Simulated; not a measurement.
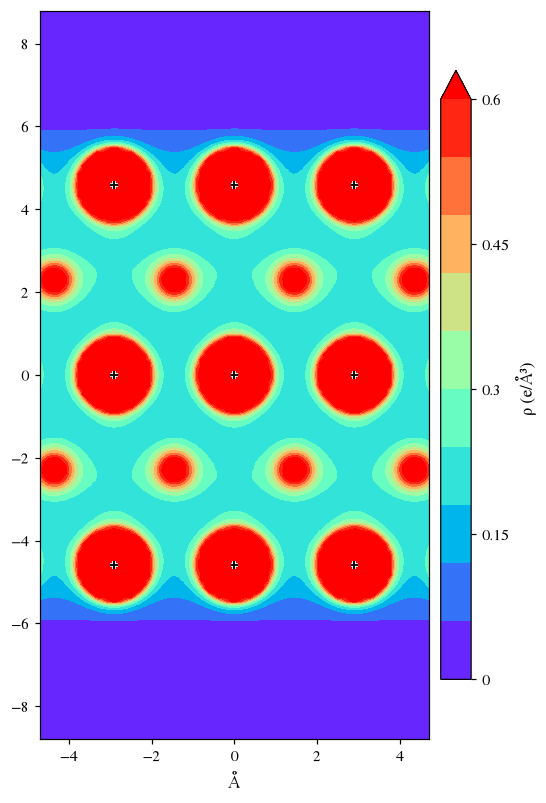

The valence charge density (pseudo) on a plane through atoms (crosses mark nuclei in the plane).

Computed with an electronic-structure code, DFT PBEsol, scalar-relativistic, plane waves, PAW.

Candidates:
A. TaRu, a = 4.44 Å, b = 4.44 Å, c = 10.88 Å, α = 90.00°, β = 90.00°, γ = 60.00°. Space group Pm-3m; computed without spin polarisation.
B. Ti (slab), a = 2.90 Å, b = 2.90 Å, c = 24.18 Å, α = 90.00°, β = 90.00°, γ = 120.00°. Not relaxed (largest force component 0.7 eV/Å); computed without spin polarisation.

Q: Which system is this?

A: Candidate B: Ti on the (010) plane of the calculation cell, a cut from vacuum to vacuum, which holds Ti. Ti–Ti (2.90 Å): ρ is about 0.19 e/Å³ halfway.

Time and hardware: of two timed runs behind this (PBEsol single point), the shorter took 7.7 s of wall time and the longer 52 s, on 1 to 2 threads of Intel Xeon 6975P-C (Granite Rapids). Shared hosts; development build.
